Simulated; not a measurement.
```cif
data_structure
_symmetry_space_group_name_H-M 'P 1'
_symmetry_Int_Tables_number 1
_cell_length_a 3.3435
_cell_length_b 3.3435
_cell_length_c 23.6702
_cell_angle_alpha 90.000
_cell_angle_beta 90.000
_cell_angle_gamma 120.000
_cell_volume 229.16
loop_
_atom_site_label
_atom_site_type_symbol
_atom_site_fract_x
_atom_site_fract_y
_atom_site_fract_z
_atom_site_occupancy
S1 S 0.66667 0.33333 0.19011 1
Ta1 Ta 0.00000 0.00000 0.25528 1
S2 S 0.33333 0.66667 0.32045 1
S3 S 0.00000 0.00000 0.48057 1
Ta2 Ta 0.33333 0.66667 0.54574 1
S4 S 0.66667 0.33333 0.61090 1
```

Method: DFT PBE+D3(BJ), scalar-relativistic, plane waves, PAW.

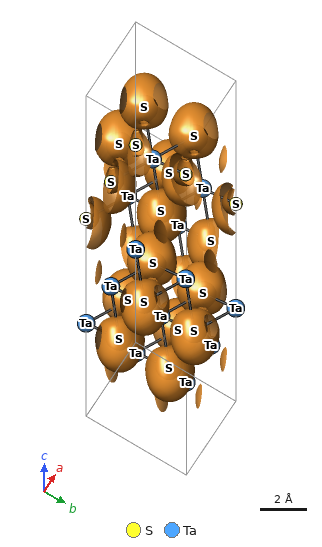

TaS2 (slab). Isosurface of the ELF at 0.75 (orange), seen at an oblique angle. Core shells and regions of very low density are left out. Sticks mark near contacts.

In a PAW calculation such maps are meaningful between the atoms, not at the nuclei.

Question: Identify the bonds, lone pairs and shells in this picture.

Answer: The ELF exceeds this value in four regions wrapped around S (the valence shell of each), counted in one cell of 6 atoms. Counts are for one cell; the picture repeats the cell along the surface.

Values along the shortest contacts:
Ta–S (2.47 Å): the ELF peaks at about 0.85 in the valence shell of S, 0.8 Å from its nucleus, and is about 0.40 at the midpoint.

The PBE+D3(BJ) single point behind this (6 atoms in its input) needed 27 s on one thread of Arm Neoverse N1, with a peak memory of 0.43 GiB. Command: `dft run input.yaml --threads 1 --pin off --max-ram 3072MiB --backend cpu --events-out ev --progress --plain --runs-dir out`. The host was shared with other jobs. The program was a development build.
